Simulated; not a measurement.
The compound is Mg3As2 (space group P-3m1, No. 164), taken as the geometry relaxed with DFT PBE, scalar-relativistic, plane waves, PAW.

```cif
data_structure
_symmetry_space_group_name_H-M 'P-3m1'
_symmetry_Int_Tables_number 164
_cell_length_a 4.2957
_cell_length_b 4.2957
_cell_length_c 6.7653
_cell_angle_alpha 90.000
_cell_angle_beta 90.000
_cell_angle_gamma 120.000
_cell_volume 108.11
loop_
_atom_site_label
_atom_site_type_symbol
_atom_site_symmetry_multiplicity
_atom_site_Wyckoff_symbol
_atom_site_fract_x
_atom_site_fract_y
_atom_site_fract_z
_atom_site_occupancy
Mg1 Mg 1 a 0.00000 0.00000 0.00000 1
Mg2 Mg 2 d 0.33333 0.66667 0.64139 1
As1 As 2 d 0.33333 0.66667 0.23073 1
```

Bonds are taken as As–Mg below 3.3 Å; no other contact counts. The graph is simplified in the usual way: terminal and isolated atoms are pruned, two-connected atoms become edges.

What net does this leave?

The result is a trinodal (4,6,7)-connected, three-periodic net: Mg(2d) is a 4-connected node; Mg(1a) is a 6-connected node; As is a 7-connected node, in the ratio 2:1:2. It is a single net, without interpenetration.

```tsv
node	links	point symbol	coordination sequence
Mg(2d)	4	4⁶	4 18 31 83 79 162 160 326
Mg(1a)	6	4¹²·6³	6 24 30 74 84 186 156 290
As	7	4¹²·6⁹	7 15 46 53 121 117 238 206
```

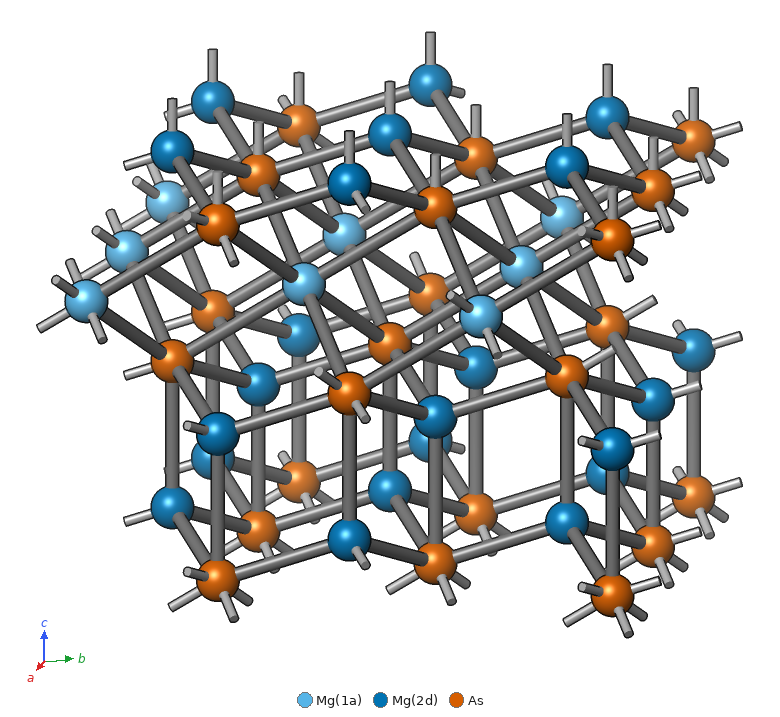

Nodes are coloured by topological kind. Edges to nodes outside the piece are drawn as stubs.

Time and hardware: a run of the PBE cell relaxation behind this (5 atoms in its input) took 48 s (wall time) on one thread of Arm Neoverse V1. Command: `dft run input.yaml --threads 1 --pin off --max-ram 2560MiB --backend cpu --events-out ev --progress --plain --runs-dir out`. The host was shared with other jobs. The program was a development build.
